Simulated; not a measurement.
**A Fermi-surface study of SbPd in space group P6_3/mmc**

```yaml
crystal:
  lattice:
    - [4.07530, 0.00000, 0.00000]
    - [-2.03765, 3.52931, 0.00000]
    - [0.00000, 0.00000, 5.59100]
  atoms:
    - { symbol: Sb, position: [0.33333, 0.66667, 0.25000] }
    - { symbol: Sb, position: [0.66667, 0.33333, 0.75000] }
    - { symbol: Pd, position: [0.00000, 0.00000, 0.00000] }
    - { symbol: Pd, position: [0.00000, 0.00000, 0.50000] }
```

The calculation used an electronic-structure code, DFT r2SCAN, scalar-relativistic, plane waves, PAW; levels and slopes on a dense k mesh at the converged density. No spin polarisation. Mesh 30×30×20, interpolated with the band slopes. Cell and positions as given, without relaxation (residual pressure 3 GPa).

### 1. The sheets

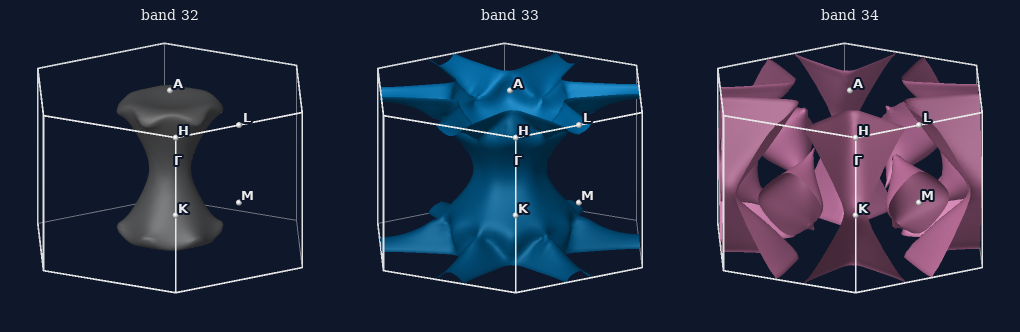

Computed Fermi surface of this crystal. Each panel holds one band. The brighter face of a sheet looks towards empty states.

Q: Describe the Fermi surface sheet by sheet.

A: Three bands cross the Fermi level; this is a three-dimensional metal.

Band 32: one hole pocket centred at Γ (5.9 % of the zone).
Band 33: an open hole network that joins neighbouring zones in all directions (20 % of the zone).
Band 34: three electron pockets centred at M (each 2.0 % of the zone) and two open electron tubes parallel to Γ–A.
A pocket cut by a face of the zone is counted once with the part on the opposite face.

Q: How large are the density of states and the plasma frequency?

A: The density of states at the Fermi level is 1.6 states/eV per primitive cell. The intraband plasma frequencies along the cartesian axes x, y and z of the cell as given are 6.7, 6.7 and 6.3 eV.

### 2. Speeds

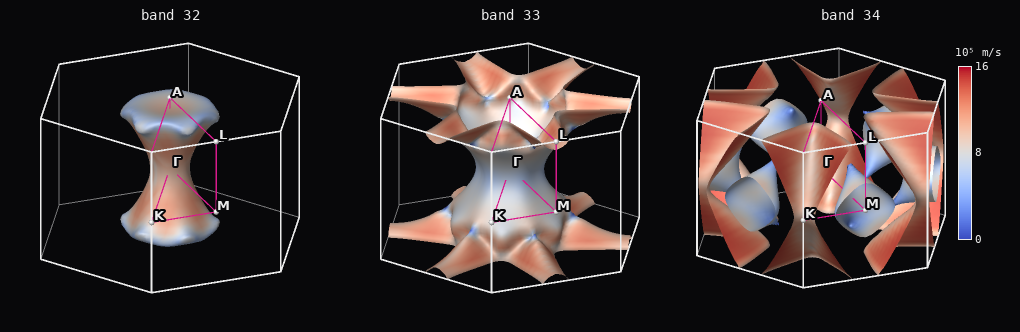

Fermi surface of this crystal, coloured by the Fermi speed.

Q: How fast are the electrons on each sheet?

A: Band 32: 5.8 to 12 × 10⁵ m/s over most of the sheet, 8.3 × 10⁵ m/s on average over states. Band 33: 6.4 to 13 × 10⁵ m/s over most of the sheet, 9.2 × 10⁵ m/s on average over states. Band 34: 4.2 to 14 × 10⁵ m/s over most of the sheet, 8.8 × 10⁵ m/s on average over states.

Q: Which of these bands adds most to the density of states at the Fermi level?

A: Band 34, with 0.87 of 1.6 states/eV per cell.

### 3. Cuts and bands

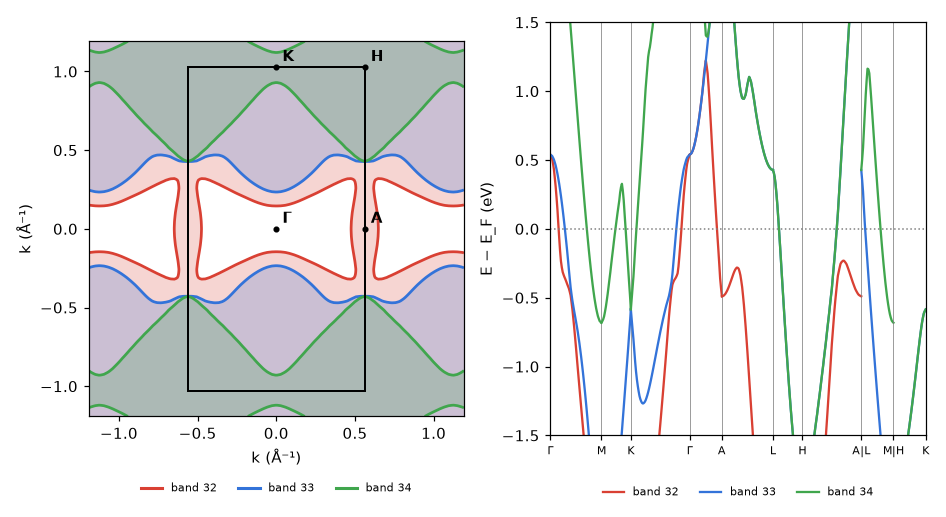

This crystal: cut through the Fermi surface in the plane through Γ, A and K, filled states shaded, and the bands that cross the Fermi level.

Q: For each band, read its level at the labelled points (eV from the Fermi level).

A:
| band | Γ | A | K | H | M | L |
| --- | --- | --- | --- | --- | --- | --- |
| band 32 | +0.54 | −0.49 | below | below | below | below |
| band 33 | +0.54 | above | −0.58 | below | below | +0.43 |
| band 34 | above | above | −0.58 | below | −0.68 | +0.43 |

Negative values are filled states; "above" and "below" lie outside the plotted window.

### 4. Weight on the atoms

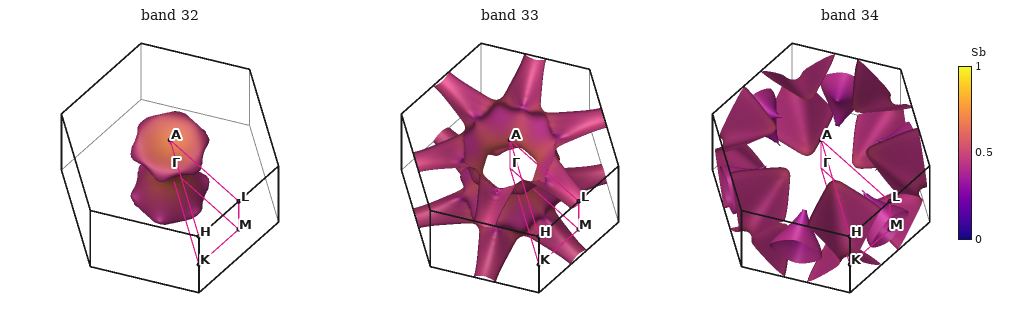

Fermi surface of this crystal, coloured by the weight of the states on Sb (Voronoi cells).

Q: On which elements do the states at the Fermi level lie?

A: Band 32: Sb (52 %) and Pd (48 %). Band 33: Pd (51 %) and Sb (49 %). Band 34: Pd (57 %) and Sb (43 %).

### 5. Quantum oscillations

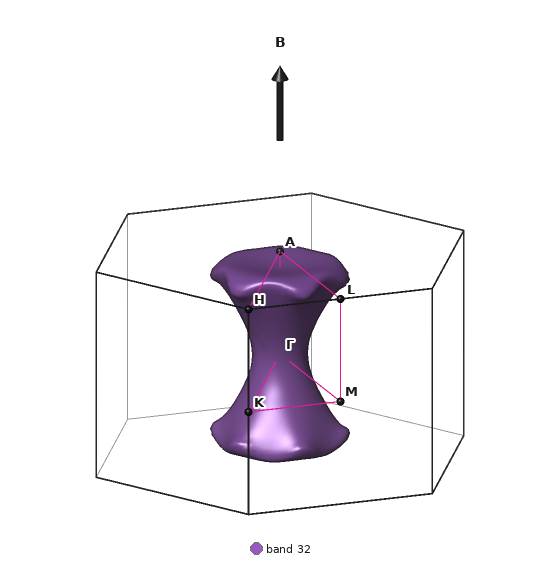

A band of this crystal with a closed pocket at the Fermi level (other bands may have more); the arrow B points along [001]. One band is drawn. The brighter face of a sheet looks towards empty states. Conventional cell: a = 4.08 Å, b = 4.08 Å, c = 5.59 Å, α = 90.00°, β = 90.00°, γ = 120.00°.

Q: Estimate the largest cross-section normal to [001], and the quantum-oscillation frequency for a field along [001], of the pocket of band 32 at Γ.

A: The hole pocket of band 32 at Γ: about 0.33 Å⁻², so F = ħA/2πe ≈ 3.4 kT; it holds 0.12 holes per cell.

Spin-orbit coupling is left out; with Sb and Pd it can split, shift or remove sheets. Necks and pockets thinner than about two mesh steps aren't resolved, so separate pockets may in truth be joined.

Time for the whole run: 4.2 min on 1 thread of Arm Neoverse V2, on a shared host, peak memory 1.9 GiB.
